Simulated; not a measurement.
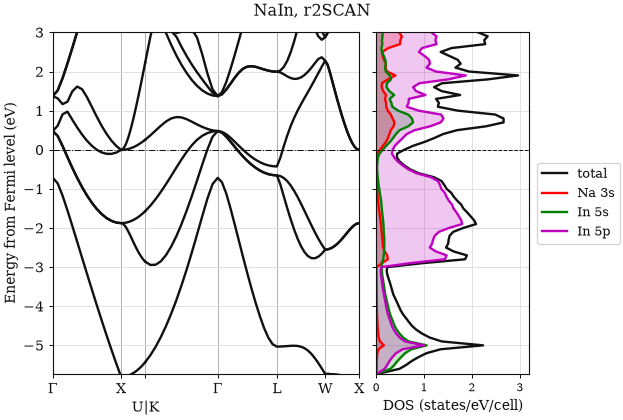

Write a caption that states what the plot shows.

Band structure and density of states of NaIn, space group Fd-3m, 4 atoms in the cell. Level of theory: DFT r2SCAN, scalar-relativistic, plane waves, PAW, no spin polarisation, 10×10×10 k mesh, Gaussian smearing of 0.1 eV. Energies are counted from the Fermi level. The partial curves are projected on Löwdin-orthogonalised atomic shells.

A metal: bands cross the Fermi level along this path. The last band that the electron count would fill rises to 0.48 eV above the Fermi level at Γ, leaving holes there, and the next band dips to 0.43 eV below it at L, holding electrons: an overlap of 0.91 eV. At W the nearest levels lie 2.55 eV below and 2.28 eV above the Fermi level. The density of states at the Fermi level isn't well fixed here: it changes fast, and within 0.3 eV it runs from 0.43 to 1.2 per eV and cell.

Run time: the r2SCAN single point behind this (4 atoms in its input) took 73 s (wall time) on one thread (processor not recorded). The program was a development build.
